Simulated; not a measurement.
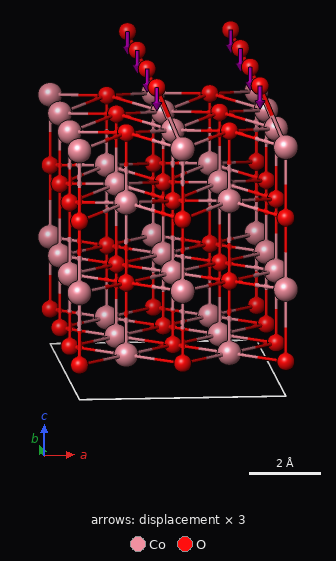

This is a constrained relaxation of a slab of composition Co₄O₅ (cut from the Fm-3m phase). The starting structure is drawn; purple arrows show the displacements, magnified 3 times.

Style: ball-and-stick. Shown: the 2 × 3 repeat of the cell, outlined in the plane, without the vacuum, from a free direction.

Case: O over the place (1/4, 2/4) of the surface cell, its height relaxed. The slab is the (1 0 0) face of CoO with O on it. 8 atoms are held fixed.

Level of theory: DFT PBEsol, scalar-relativistic, plane waves, PAW.

The input:
```yaml
crystal:
  lattice:
    - [2.9464519461, 0.0, 0.0]
    - [0.0, 2.9464519461, 0.0]
    - [0.0, 0.0, 25.2503684546]
  atoms:
    - { symbol: Co, position: [0.5, 0.5, 0.3366287512], spin: 2.56 }
    - { symbol: O, position: [0.0, 0.0, 0.3366287512], spin: 0.32 }
    - { symbol: Co, position: [0.0, 0.0, 0.4191406621], spin: 2.74 }
    - { symbol: O, position: [0.5, 0.5, 0.4191406621], spin: 0.4 }
    - { symbol: Co, position: [0.5, 0.5, 0.5109491782], spin: 2.67 }
    - { symbol: O, position: [0.0, 0.0, 0.5013158959], spin: 0.41 }
    - { symbol: Co, position: [0.0, 0.0, 0.5819236396], spin: 2.6 }
    - { symbol: O, position: [0.5, 0.5, 0.590972261], spin: 0.36 }
    - { symbol: O, position: [0.75, 1.0, 0.6527535377], spin: 2.0 }
basis:
  ecutwfc: 420
kpoints:
  mp_grid: { grid: [10, 10, 1] }
hamiltonian:
  xc: pbesol
scf:
  occupations: { method: gaussian, width: 0.1 }
output:
  forces: true
  eigenvalues: true
  populations: true
magnetization:
  spin_polarized: true
relax:
  adjacent_minimum: "off"
  f_tol: 0.02
  max_steps: 25
  constraints: [{ sites: [0, 1, 2, 3, 4, 5, 6, 7] }, { site: 8, fix: xy }]
efield:
  axis: 3
  dipole_correction: true
  ramp_width: 0.04
```

Run as
```bash
dft run input.yaml --threads 4 --pin off --max-ram 10240MiB --backend cpu --events-out ev --progress --plain --runs-dir out
```

> What did the optimiser do to the structure, and how much energy did it gain?

The largest move is that of O9, 0.23 Å along the normal (−c). Co stays in place. The cell doesn't change. Near-neighbour distances that change, for instance: Co7–O9 1.934 → 1.720 Å. Bond angles that change, for instance: O6–Co7–O9 157.6° → 154.6°, O8–Co7–O9 99.6° → 101.7°. The energy falls by 0.271 eV per cell of the calculation in 3 accepted moves (4 points after the start). The largest force component left free by the constraints goes from 1.7 to 0.02 eV/Å. 1 step only repeated the SCF at the same geometry. The run may lie on a higher electronic state than the lowest, so the end point isn't shown to be the ground-state structure.

Limits of the set-up: the periodic images lie only 2.9 Å apart, so the values are limited by the cell's size.

Cost: the PBEsol relaxation behind this (9 atoms in its input) needed 2.7 min of wall time on 4 threads of Arm Neoverse V2, with a peak memory of 1.2 GiB. The host was shared, and the program was a development build.
